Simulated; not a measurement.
# NiH: lattice vibrations and screening

The task, for NiH: relax the cell, tighten the relaxation for response calculations and get the zone-centre modes.

Computed with an electronic-structure code (DFT PBE, scalar-relativistic, plane waves, PAW, unless a step's input says otherwise).

## Step 1: Starting point

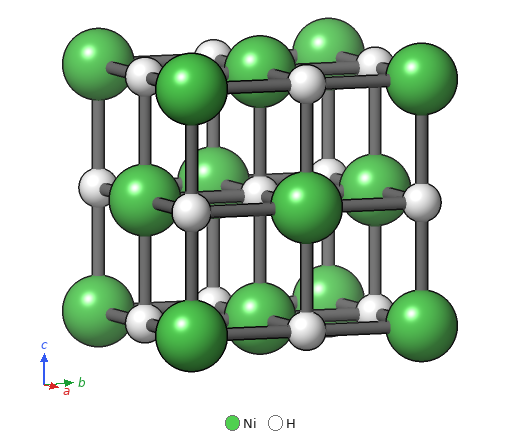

Start, viewed slightly off an axis; nickel green, hydrogen white. Atoms on the faces are drawn again on the opposite ones. The cell drawn here is the conventional one.

As a file:

```xyz
2
Lattice="0.0000 1.8387 1.8387 1.8387 0.0000 1.8387 1.8387 1.8387 0.0000" Properties=species:S:1:pos:R:3 pbc="T T T"
Ni    0.0000    0.0000    0.0000
H     1.8387    1.8387    1.8387
```

The structure comes from the Materials Project (structure only).

## Step 2: Quick check of gap, pressure and forces

input.yaml

```yaml
crystal:
  lattice:
    - [0.0, 1.8386712457, 1.8386712457]
    - [1.8386712457, 0.0, 1.8386712457]
    - [1.8386712457, 1.8386712457, 0.0]
  atoms:
    - { symbol: Ni, position: [0.0, 0.0, 0.0], spin: 2.0 }
    - { symbol: H, position: [0.5, 0.5, 0.5] }
basis:
  ecutwfc: 420
kpoints:
  mp_grid: { grid: [8, 8, 8] }
hamiltonian:
  xc: pbe
scf:
  occupations: { method: gaussian, width: 0.1 }
  lower_state_search: "off"
output:
  forces: true
  stress: true
  eigenvalues: true
  populations: true
magnetization:
  spin_polarized: true
```

Run with:

```bash
dft run input.yaml --threads 1 --pin off --max-ram 2560MiB --backend cpu --events-out ev --progress --plain --runs-dir out
```

Output (excerpt; [...] marks lines left out):

```text
[...]
SCF converged after 12 iterations
Magnetization: 0.0000 μB (9.5000 up, 9.5000 down)
Absolute magnetization: 0.0000 μB (∫|ρ↑−ρ↓|, with the PAW one-centre terms)
Spin contamination: 0.0000 ħ² per cell (⟨S²⟩ above its minimum at these occupations)
Per-site moments (μB) at R_I (Å): [(2.6890780408218542e-6, 0.75845188885125), (-1.399087328355841e-7, 0.75845188885125)]
Free energy (F): -5855.645997 eV
[...]
E sigma→0 (E₀):  -5855.642719 eV
Entropy (-TS):   -0.006555 eV (-3.277 meV/atom)
Fermi energy:    17.528430 eV
[...]
--- Forces (eV/Å), atoms counted from 1 ---
  atom   1  Ni    -0.00000000    -0.00000000    -0.00000000
  atom   2  H      0.00000000     0.00000000    -0.00000000
[...]
--- Stress (GPa, compression-positive) ---
        8.106734      -0.000000      -0.000000
        0.000000       8.106734       0.000000
       -0.000000       0.000000       8.106734
  P = ⅓ Tr σ = 8.1067 GPa (81.067 kbar)
--- Band table (eV; the first three rows and the last of 58) ---
  k-point 0 ↑: bands = ["-85.6433", "-45.9898", "-45.9898", "-45.9898", "4.8446", "15.3598", "15.3598", "15.3598", "16.2323", "16.2323", "32.2591", "38.5691", "38.7356", "38.7356", "38.7356"]
[...]
--- Löwdin populations: 2 sites ---
  site symbol       q [e]    m [muB]
     0     Ni     17.6094     0.0000
     1      H      1.1989    -0.0000
  spilling = 0.010092 (of n_electrons = 19.000000)
```

It took 0.91 s on 1 thread of an x86-64 CPU, shared host; peak memory 0.37 GiB.

Per atom:

```csv
atom,Löwdin electrons
Ni1,17.61
H2,1.20
```

The Löwdin counts miss 0.19 of the 19 electrons, which the atomic orbitals do not span, so they are no charges.

Read-out: pressure 8.1 GPa, largest force 0.00 eV/Å, gap on this mesh none (metal). With stress or forces this large, a rough relaxation on a coarse mesh goes ahead of the careful one.

## Step 3: Coarse relaxation

input.yaml

```yaml
crystal:
  lattice:
    - [0.0, 1.8386712457, 1.8386712457]
    - [1.8386712457, 0.0, 1.8386712457]
    - [1.8386712457, 1.8386712457, 0.0]
  atoms:
    - { symbol: Ni, position: [0.0, 0.0, 0.0] }
    - { symbol: H, position: [0.5, 0.5, 0.5] }
basis:
  ecutwfc: 420
kpoints:
  mp_grid: { grid: [10, 10, 10] }
hamiltonian:
  xc: pbe
scf:
  occupations: { method: gaussian, width: 0.1 }
output:
  forces: true
  stress: true
  eigenvalues: true
relax:
  adjacent_minimum: "off"
  f_tol: 0.05
  max_steps: 80
  cell: { stress_tol: 0.5 }
```

Run with:

```bash
dft run input.yaml --threads 1 --pin off --max-ram 2560MiB --backend cpu --events-out ev --progress --plain --runs-dir out
```

Output:

```text
Warning: RAYON_NUM_THREADS=1 ignored (pool sized by the plan → 1); use --threads N
Engine: dft, x86_64-unknown-linux-gnu
Pseudopotentials: kind: paw
Pseudopotential: Ni, paw, valence charge 18, recommended cutoff 420 eV (normal), Ni.paw
Pseudopotential: H, paw, valence charge 1, recommended cutoff 420 eV (normal), H.paw
Functional definition: PBE
  parameter kappa = 0.804
  parameter beta = 0.06672455060314922
  exchange = pbe_x(kappa = kappa, mu = beta*pi^2/3)
  correlation = pbe_c(beta = beta)
Crystal: 2 atoms, lattice volume = 12.432 Å³
Basis set: ecut = 420 eV, 259 PW (Γ), exchange–correlation on 36×36×36 points (8 copies of the dense FFT grid, shifted against one another)
Bands: 14, of which v1, the nominal top of the filled ones, is band 10 counted from 1 (9 counted from 0)
Symmetry: 48 space group operations
Space group: Fm-3m (ITA 225), of the structure as read, at distance tolerance 2.3e-5 Å
k-points: 47 of 1000
Non-local potential: Ni, projectors of the file, l = 0: 3, l = 1: 2, l = 2: 3, l = 3: 1
Non-local potential: H, projectors of the file, l = 0: 2, l = 1: 1
PAW form: soft (Blöchl's): semilocal exchange-correlation on the pseudo side does not see the compensation charge
PAW one-centre angular grid: Ni, 590 points (default); XC on 64 Gauss nodes
PAW one-centre angular grid: H, 110 points (default); XC on 64 Gauss nodes
Initial density: superposition of atomic densities (neutral atoms: chi_scale 0, normalization atom), corrected by the library's trained network
Initial wavefunctions: pseudopotential atomic-orbital guess
Functional: x = pbe(κ = 0.804, μ = 0.2195149727645171), c = pbe(β = 0.06672455060314922)
SCF iter   1: F=—  HF=-5855.646037 eV  |F-HF|=—  |Δ(HF+E_count)|=         —  Δρ=5.69e-3  dr2=2.53e-3  ethr=1.77e-3  ⟨swp⟩=5.0  Hψ=3256  notcnv=0
preconditioner: auto → none  [metal: Δε(μ)=0.073 eV  Ē_g=14.391 eV  σ=0.100 eV  W_gap=0.39  n_scr=0 (ndim 8)  ℏωp=34.9 eV  f_vac=0.000  D(μ)=1.00/eV (n_scr^D=14)]
SCF iter   2: F=—  HF=-5855.646142 eV  |F-HF|=—  |Δ(HF+E_count)|=   1.05e-4  Δρ=1.46e-3  dr2=1.09e-4  ethr=1.33e-5  ⟨swp⟩=1.5  Hψ=1131  notcnv=0
SCF iter   3: F=—  HF=-5855.646275 eV  |F-HF|=—  |Δ(HF+E_count)|=   1.33e-4  Δρ=5.90e-4  dr2=2.29e-5  ethr=5.71e-7  ⟨swp⟩=2.2  Hψ=1030  notcnv=0
SCF iter   4: F=—  HF=-5855.646292 eV  |F-HF|=—  |Δ(HF+E_count)|=   1.70e-5  Δρ=6.20e-5  dr2=1.00e-7  ethr=1.21e-7  ⟨swp⟩=2.1  Hψ=850  notcnv=0
iter 5 did not close the SCF: its close was put off for the readings that it lacked (scf_convergence_deferred on its scf_iter line)
SCF iter   5: F=-5855.646293 eV  HF=-5855.646293 eV  |F-HF|=3.21e-8  |Δ(HF+E_count)|=   4.85e-7  Δρ=2.25e-5  dr2=3.08e-8  ethr=5.26e-10  ⟨swp⟩=2.0  Hψ=1068  notcnv=0
SCF iter   6: F=-5855.646293 eV  HF=-5855.646293 eV  |F-HF|=6.27e-10  |Δ(HF+E_count)|=   5.90e-9  Δρ=3.03e-6  dr2=5.28e-10  ethr=1.62e-10  ⟨swp⟩=3.7  Hψ=2374  notcnv=0
SCF 1 converged in 6 iterations: F = -5855.646293 eV  dr2 = 5.28e-10
relax step   1: F+E_penalty+E_count = -5855.64629254 eV  Δ(F+E_penalty+E_count) = +0.000e0 eV  max|allowed force component| = 2.268e-30 eV/Å  Δτ_max = 0.0000 Å  P = +7.993 GPa  Ω = 12.432 Å³  (6 SCF iters, dr2 threshold 1.00e-7 eV, accepted)
Crystal: 2 atoms, lattice volume = 12.702 Å³
Initial density: handed on by an earlier stage of this run
Initial wavefunctions: those handed on with the density
iter 1 solved again at ethr=2.99e-6 eV; its pass at ethr=3.10e-3 eV (dr2=5.68e-4 eV) is discarded
SCF iter   1: F=—  HF=-5855.655429 eV  |F-HF|=—  |Δ(HF+E_count)|=         —  Δρ=2.76e-3  dr2=6.37e-4  ethr=2.99e-6  ⟨swp⟩=1.6  Hψ=4195  notcnv=0
preconditioner: auto → none  [metal: Δε(μ)=0.072 eV  Ē_g=14.140 eV  σ=0.100 eV  W_gap=0.39  n_scr=0 (ndim 8)  ℏωp=34.6 eV  f_vac=0.000  D(μ)=1.02/eV (n_scr^D=14)]
SCF iter   2: F=—  HF=-5855.655302 eV  |F-HF|=—  |Δ(HF+E_count)|=   1.28e-4  Δρ=7.65e-4  dr2=5.40e-5  ethr=2.99e-6  ⟨swp⟩=1.1  Hψ=673  notcnv=0
SCF iter   3: F=—  HF=-5855.655280 eV  |F-HF|=—  |Δ(HF+E_count)|=   2.19e-5  Δρ=2.12e-4  dr2=3.53e-6  ethr=2.84e-7  ⟨swp⟩=1.2  Hψ=735  notcnv=0
iter 4 did not close the SCF: its close was put off for the readings that it lacked (scf_convergence_deferred on its scf_iter line)
SCF iter   4: F=-5855.655279 eV  HF=-5855.655279 eV  |F-HF|=6.17e-9  |Δ(HF+E_count)|=   7.56e-7  Δρ=3.59e-5  dr2=7.24e-8  ethr=1.86e-8  ⟨swp⟩=1.8  Hψ=868  notcnv=0
iter 5 did not close the SCF: its close was put off for the readings that it lacked (scf_convergence_deferred on its scf_iter line)
SCF iter   5: F=-5855.655279 eV  HF=-5855.655279 eV  |F-HF|=1.31e-10  |Δ(HF+E_count)|=   1.41e-8  Δρ=2.12e-6  dr2=2.30e-10  ethr=3.81e-10  ⟨swp⟩=1.8  Hψ=818  notcnv=0
SCF iter   6: F=-5855.655279 eV  HF=-5855.655279 eV  |F-HF|=2.73e-12  |Δ(HF+E_count)|=  1.55e-11  Δρ=1.21e-7  dr2=6.28e-13  ethr=1.21e-12  ⟨swp⟩=1.4  Hψ=1912  notcnv=0
SCF 2 converged in 6 iterations: F = -5855.655279 eV  dr2 = 6.28e-13
relax step   2: F+E_penalty+E_count = -5855.65527904 eV  Δ(F+E_penalty+E_count) = -8.987e-3 eV  max|allowed force component| = 1.775e-30 eV/Å  Δτ_max = 0.0000 Å  P = +3.210 GPa  Ω = 12.702 Å³  energy of the carried Pulay correction = -3.862e-4 eV  (6 SCF iters, dr2 threshold 2.00e-7 eV, accepted)
Crystal: 2 atoms, lattice volume = 12.890 Å³
iter 1 solved again at ethr=1.76e-6 eV; its pass at ethr=3.10e-3 eV (dr2=3.34e-4 eV) is discarded
SCF iter   1: F=—  HF=-5855.657059 eV  |F-HF|=—  |Δ(HF+E_count)|=         —  Δρ=1.87e-3  dr2=2.92e-4  ethr=1.76e-6  ⟨swp⟩=2.0  Hψ=4182  notcnv=0
preconditioner: auto → none  [metal: Δε(μ)=0.072 eV  Ē_g=13.973 eV  σ=0.100 eV  W_gap=0.39  n_scr=0 (ndim 8)  ℏωp=34.3 eV  f_vac=0.000  D(μ)=1.04/eV (n_scr^D=14)]
SCF iter   2: F=—  HF=-5855.656999 eV  |F-HF|=—  |Δ(HF+E_count)|=   5.98e-5  Δρ=5.27e-4  dr2=2.56e-5  ethr=1.54e-6  ⟨swp⟩=1.1  Hψ=670  notcnv=0
SCF iter   3: F=—  HF=-5855.656987 eV  |F-HF|=—  |Δ(HF+E_count)|=   1.21e-5  Δρ=1.27e-4  dr2=1.27e-6  ethr=1.35e-7  ⟨swp⟩=1.2  Hψ=712  notcnv=0
iter 4 did not close the SCF: its close was put off for the readings that it lacked (scf_convergence_deferred on its scf_iter line)
SCF iter   4: F=-5855.656987 eV  HF=-5855.656987 eV  |F-HF|=4.25e-9  |Δ(HF+E_count)|=   2.30e-7  Δρ=2.00e-5  dr2=2.22e-8  ethr=6.70e-9  ⟨swp⟩=1.8  Hψ=785  notcnv=0
iter 5 did not close the SCF: its close was put off for the readings that it lacked (scf_convergence_deferred on its scf_iter line)
SCF iter   5: F=-5855.656987 eV  HF=-5855.656987 eV  |F-HF|=1.82e-11  |Δ(HF+E_count)|=   6.98e-9  Δρ=1.24e-6  dr2=1.02e-10  ethr=1.17e-10  ⟨swp⟩=1.9  Hψ=826  notcnv=0
SCF iter   6: F=-5855.656987 eV  HF=-5855.656987 eV  |F-HF|=0.00e0  |Δ(HF+E_count)|=  4.18e-11  Δρ=1.63e-7  dr2=1.75e-12  ethr=1.00e-12  ⟨swp⟩=1.6  Hψ=1770  notcnv=0
SCF 3 converged in 6 iterations: F = -5855.656987 eV  dr2 = 1.75e-12
relax step   3: F+E_penalty+E_count = -5855.65698685 eV  Δ(F+E_penalty+E_count) = -1.708e-3 eV  max|allowed force component| = 1.841e-30 eV/Å  Δτ_max = 0.0000 Å  P = +0.190 GPa  Ω = 12.890 Å³  energy of the carried Pulay correction = -6.499e-4 eV  (6 SCF iters, dr2 threshold 2.00e-7 eV, accepted)
Initial wavefunctions: pseudopotential atomic-orbital guess (no wavefunctions were taken with the density)
iter 1 solved again at ethr=1.21e-7 eV; its pass at ethr=3.10e-3 eV (dr2=2.30e-5 eV) is discarded
SCF iter   1: F=—  HF=-5855.657288 eV  |F-HF|=—  |Δ(HF+E_count)|=         —  Δρ=1.08e-3  dr2=3.35e-6  ethr=1.21e-7  ⟨swp⟩=2.9  Hψ=4844  notcnv=0
preconditioner: auto → none  [metal: Δε(μ)=0.071 eV  Ē_g=13.965 eV  σ=0.100 eV  W_gap=0.38  n_scr=0 (ndim 8)  ℏωp=34.3 eV  f_vac=0.000  D(μ)=1.04/eV (n_scr^D=14)]
SCF iter   2: F=—  HF=-5855.657551 eV  |F-HF|=—  |Δ(HF+E_count)|=   2.63e-4  Δρ=5.42e-4  dr2=8.43e-7  ethr=1.77e-8  ⟨swp⟩=1.0  Hψ=666  notcnv=0
SCF iter   3: F=—  HF=-5855.657627 eV  |F-HF|=—  |Δ(HF+E_count)|=   7.63e-5  Δρ=1.95e-5  dr2=5.85e-9  ethr=4.44e-9  ⟨swp⟩=1.9  Hψ=700  notcnv=0
iter 4 did not close the SCF: its close was put off for the readings that it lacked (scf_convergence_deferred on its scf_iter line)
SCF iter   4: F=-5855.657627 eV  HF=-5855.657627 eV  |F-HF|=1.20e-9  |Δ(HF+E_count)|=   8.07e-8  Δρ=2.98e-6  dr2=2.64e-10  ethr=3.08e-11  ⟨swp⟩=2.0  Hψ=979  notcnv=0
iter 5 did not close the SCF: its close was put off for the readings that it lacked (scf_convergence_deferred on its scf_iter line)
SCF iter   5: F=-5855.657627 eV  HF=-5855.657627 eV  |F-HF|=3.46e-11  |Δ(HF+E_count)|=   1.47e-9  Δρ=4.61e-7  dr2=4.64e-12  ethr=1.39e-12  ⟨swp⟩=2.3  Hψ=976  notcnv=0
SCF iter   6: F=-5855.657627 eV  HF=-5855.657627 eV  |F-HF|=0.00e0  |Δ(HF+E_count)|=  4.18e-11  Δρ=3.82e-8  dr2=3.14e-14  ethr=1.00e-12  ⟨swp⟩=2.0  Hψ=1904  notcnv=0
SCF 4 converged in 6 iterations: F = -5855.657627 eV  dr2 = 3.14e-14
relax step   4: F+E_penalty+E_count = -5855.65762737 eV  Δ(F+E_penalty+E_count) = -6.405e-4 eV  max|allowed force component| = 1.413e-30 eV/Å  Δτ_max = 0.0000 Å  P = +0.198 GPa  Ω = 12.890 Å³  stress off target by 1.98e-1 GPa  SCF on the basis re-selected at this cell (its energy is not comparable with the rows above)  (6 SCF iters)
basis re-selected at this cell: Δ(F+E_penalty+E_count) = -6.405e-4 eV, ΔP = +0.007 GPa vs the last step (what re-selecting the basis moved, of the pressure what is left beyond the Pulay correction that the steps carried, after the strain that the cell walked since its last selection, with what the two solves' SCF thresholds leave and, on support functions, any second-order correction that the steps lacked; it is no measure of the basis error at this ecutwfc). This SCF's stress stands 1.98e-1 GPa from its target on what of the cell is left free (relax.cell.stress_tol is 5.00e-1 GPa) and its largest allowed force component is 1.41e-30 eV/Å (relax.f_tol is 5.00e-2 eV/Å): within both
SCF converged after 6 iterations
Free energy (F): -5855.657627 eV
Harris-Foulkes:  -5855.657627 eV  (|F-HF|=0.00e0)
Internal energy: -5855.652407 eV  (E = F + TS)
E sigma→0 (E₀):  -5855.655017 eV
Entropy (-TS):   -0.005220 eV (-2.610 meV/atom)
Fermi energy:    16.724507 eV
--- Per-component energies (eV) ---
  E_band       = -302.029696
  E_kinetic    = 298.167588
  E_local      = -3631.360268  (includes V_loc(G=0)·N_el)
  E_nonlocal   = 642.576100
  E_hartree    = 1522.420430
  E_xc         = -94.010815
  E_vxc        = -121.354637  (∫ρ·V_xc dr)
  E_paw        = -1635.142098  (= ΣΔE_a)
  E_vpaw       = -534.899119  (= ΣTr[D̂ρ^β])
  E_aug_tail   = -0.000224  (compensation charges beyond the density's cutoff)
  E_ewald      = -2958.303121
  E_smearing   = -0.005220  (= −TS)
  E_closure    = -0.000000  (closes the sum)
  Σ components = -5855.657627   (vs F -5855.657627, Δ=0.00e0)
--- Forces (eV/Å), atoms counted from 1 ---
  atom   1  Ni    -0.00000000     0.00000000    -0.00000000
  atom   2  H      0.00000000    -0.00000000    -0.00000000
  max |Σ_I F_I| component: 6.57e-31 eV/Å
--- Stress (GPa, compression-positive) ---
        0.197756       0.000000       0.000000
        0.000000       0.197756      -0.000000
        0.000000      -0.000000       0.197756
  P = ⅓ Tr σ = 0.1978 GPa (1.978 kbar)
--- Band table (eV; the first three rows and the last of 47) ---
  k-point 0: bands = ["-86.3664", "-46.7210", "-46.7210", "-46.7210", "4.4024", "14.6745", "14.6745", "14.6745", "15.4966", "15.4966", "31.0506", "37.5301", "37.5301", "37.5301"]
  k-point 1: bands = ["-86.3648", "-46.7332", "-46.7228", "-46.7228", "4.7247", "14.5706", "14.7419", "14.7419", "15.4585", "15.4585", "29.5333", "35.5751", "37.2592", "37.2592"]
  k-point 2: bands = ["-86.3608", "-46.7648", "-46.7273", "-46.7273", "5.6660", "14.2662", "14.8066", "14.8066", "15.4846", "15.4846", "26.4804", "33.0417", "36.8238", "36.8238"]
  k-point 46: bands = ["-86.3448", "-46.8146", "-46.7928", "-46.7694", "9.8082", "13.5713", "14.2404", "15.3773", "16.4013", "19.7725", "20.7367", "23.2233", "24.4217", "37.8324"]
--- Relaxed structure (3 steps of the walk, 3 accepted, 1 SCFs on fresh bases) ---
  F+E_penalty+E_count = -5855.65762737 eV   max|allowed force component| = 1.413e-30 eV/Å   (the final SCF, on the basis selected at the relaxed cell)
  cell:  # Å, volume = 12.8903 Å³
    - [-3.1686844829569454e-34, 1.8609933599086323, 1.8609933599086323]
    - [1.8609933599086323, -5.1272181081011875e-34, 1.8609933599086323]
    - [1.8609933599086323, 1.8609933599086323, 3.662298648643705e-35]
  atoms:
    - { symbol: Ni, position: [-2.3567793236586706e-34, 1.3093218464770936e-34, 1.3093218464770956e-34] }
    - { symbol: H, position: [0.49999999999999994, 0.49999999999999994, 0.49999999999999994] }
```

Run time: 2.2 s. Hardware: 1 thread of an x86-64 CPU, shared host; peak memory 0.4 GiB.

The steps of the relaxation:

| step | E - E(step 1) (eV/cell) | largest force component (eV/Å) | pressure (GPa) | volume (Å³) |
| --- | --- | --- | --- | --- |
| 1 | 0.0000 | 0.0000 | 7.99 | 12.43 |
| 2 | -0.0090 | 0.0000 | 3.21 | 12.70 |
| 3 | -0.0107 | 0.0000 | 0.19 | 12.89 |
| 4 | -0.0113 | 0.0000 | 0.20 | 12.89 |

Step 1 is the start. Step 4 repeats the geometry before it on a plane-wave basis chosen anew for that cell, so its energy need not be comparable with the rows above.

Lengths and angles in the start's conventional setting:

|  | before | after | change |
| --- | --- | --- | --- |
| a (Å) | 3.677 | 3.722 | +1.2 % |
| b (Å) | 3.677 | 3.722 | +1.2 % |
| c (Å) | 3.677 | 3.722 | +1.2 % |
| volume (Å³/atom) | 6.22 | 6.45 | +3.7 % |
| shortest distance (Å) | 1.839 | 1.861 | +1.2 % |
| space group (0.01 Å) | Fm-3m | Fm-3m | same |

Forces and stress were held to the start's 48 operations: a distortion of lower symmetry was not tested.

## Step 4: Relaxing cell and atoms

input.yaml

```yaml
crystal:
  lattice:
    - [0.0, 1.8609933599, 1.8609933599]
    - [1.8609933599, 0.0, 1.8609933599]
    - [1.8609933599, 1.8609933599, 0.0]
  atoms:
    - { symbol: Ni, position: [0.0, 0.0, 0.0] }
    - { symbol: H, position: [0.5, 0.5, 0.5] }
basis:
  ecutwfc: 420
kpoints:
  mp_grid: { grid: [20, 20, 20] }
hamiltonian:
  xc: pbe
scf:
  occupations: { method: gaussian, width: 0.1 }
output:
  forces: true
  stress: true
  eigenvalues: true
relax:
  adjacent_minimum: "off"
  f_tol: 0.005
  max_steps: 80
  cell: { stress_tol: 0.05 }
```

Run with:

```bash
dft run input.yaml --threads 1 --pin off --max-ram 2560MiB --backend cpu --events-out ev --progress --plain --runs-dir out
```

Output (excerpt; [...] marks lines left out):

```text
Warning: RAYON_NUM_THREADS=1 ignored (pool sized by the plan → 1); use --threads N
[...]
Pseudopotentials: kind: paw
Pseudopotential: Ni, paw, valence charge 18, recommended cutoff 420 eV (normal), Ni.paw
Pseudopotential: H, paw, valence charge 1, recommended cutoff 420 eV (normal), H.paw
Functional definition: PBE
[...]
Crystal: 2 atoms, lattice volume = 12.890 Å³
Basis set: ecut = 420 eV, 259 PW (Γ), exchange–correlation on 36×36×36 points (8 copies of the dense FFT grid, shifted against one another)
Bands: 14, of which v1, the nominal top of the filled ones, is band 10 counted from 1 (9 counted from 0)
Symmetry: 48 space group operations
Space group: Fm-3m (ITA 225), of the structure as read, at distance tolerance 2.3e-5 Å
k-points: 256 of 8000
[...]
SCF iter   1: F=—  HF=-5855.659115 eV  |F-HF|=—  |Δ(HF+E_count)|=         —  Δρ=6.07e-3  dr2=2.75e-3  ethr=1.77e-3  ⟨swp⟩=5.0  Hψ=17688  notcnv=0
[...]
  atom   1  Ni    -0.00000000     0.00000000    -0.00000000
  atom   2  H      0.00000000    -0.00000000    -0.00000000
[...]
--- Stress (GPa, compression-positive) ---
        0.046117      -0.000000       0.000000
       -0.000000       0.046117       0.000000
       -0.000000      -0.000000       0.046117
  P = ⅓ Tr σ = 0.0461 GPa (0.461 kbar)
--- Band table (eV; the first three rows and the last of 256) ---
  k-point 0: bands = ["-86.3754", "-46.7296", "-46.7296", "-46.7296", "4.4015", "14.6682", "14.6682", "14.6682", "15.4890", "15.4890", "31.0489", "37.5289", "37.5289", "37.5289"]
[...]
--- Relaxed structure (1 steps of the walk, 1 accepted, 1 SCFs on fresh bases) ---
  F+E_penalty+E_count = -5855.65932109 eV   max|allowed force component| = 1.841e-30 eV/Å   (the final SCF, on the basis selected at the relaxed cell)
  cell:  # Å, volume = 12.8903 Å³
    - [0.0, 1.8609933599, 1.8609933599]
    - [1.8609933599, 0.0, 1.8609933599]
    - [1.8609933599, 1.8609933599, 0.0]
  atoms:
    - { symbol: Ni, position: [0.0, 0.0, 0.0] }
    - { symbol: H, position: [0.49999999999999994, 0.49999999999999994, 0.49999999999999994] }
```

Run time: 3.9 s. Hardware: 1 thread of an x86-64 CPU, shared host; peak memory 0.47 GiB.

Step by step:

| step | energy from step 1 (eV/cell) | largest force component (eV/Å) | pressure (GPa) | volume (Å³) |
| --- | --- | --- | --- | --- |
| 1 | 0.0000 | 0.0000 | 0.05 | 12.89 |
| 2 | 0.0000 | 0.0000 | 0.05 | 12.89 |

Step 1 is the start. Step 2 repeats the geometry before it on a plane-wave basis chosen anew for that cell, so its energy need not be comparable with the rows above.

Lengths and angles in the start's conventional setting:

|  | before | after | change |
| --- | --- | --- | --- |
| a (Å) | 3.722 | 3.722 | 0.0 % |
| b (Å) | 3.722 | 3.722 | 0.0 % |
| c (Å) | 3.722 | 3.722 | 0.0 % |
| volume (Å³/atom) | 6.45 | 6.45 | 0.0 % |
| shortest distance (Å) | 1.861 | 1.861 | 0.0 % |
| space group (0.01 Å) | Fm-3m | Fm-3m | same |

Forces and stress were held to the start's 48 operations: a distortion of lower symmetry was not tested.

[end of part 1 of 2]
